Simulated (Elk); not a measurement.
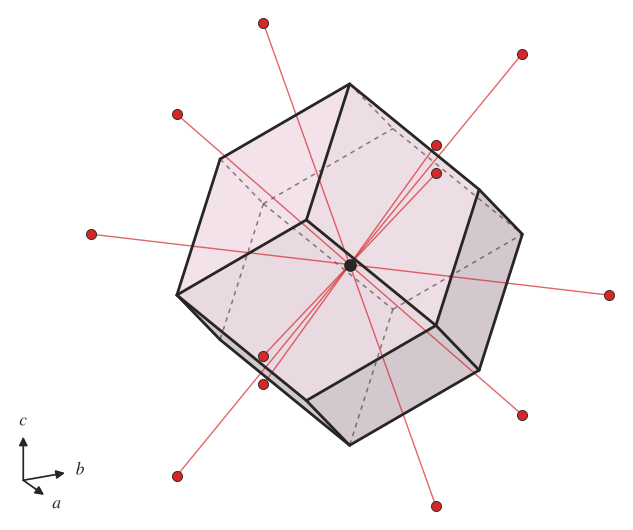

Crystal: HfN, the input geometry of an electronic-structure calculation (not necessarily at equilibrium). The Wigner–Seitz cell of the crystal's lattice, with lines to the lattice points that define its faces. Geometry calculated from the standardised cell; symmetry tolerance 0.002 Å.

a = 4.512 Å, b = 4.512 Å, c = 4.512 Å, α = 90.00°, β = 90.00°, γ = 90.00°; lattice centring F.

Describe the polyhedron.

A rhombic dodecahedron: 12 faces (12 with 4 edges), 24 edges, 14 vertices. Its volume is that of the primitive cell, 23.0 Å³.

Which lattice vectors do the faces bisect?

```tsv
example	length (Å)	faces	edges of each	area (Å²)
1/2 a + 1/2 b	3.19	12	4	3.6
```

Time and hardware: the calculation behind this (2 atoms in its input) took 2.1 min on one thread of Arm Neoverse N1. Launch command: `OMP_NUM_THREADS=1 elk`. The host was shared, so the time is rough.
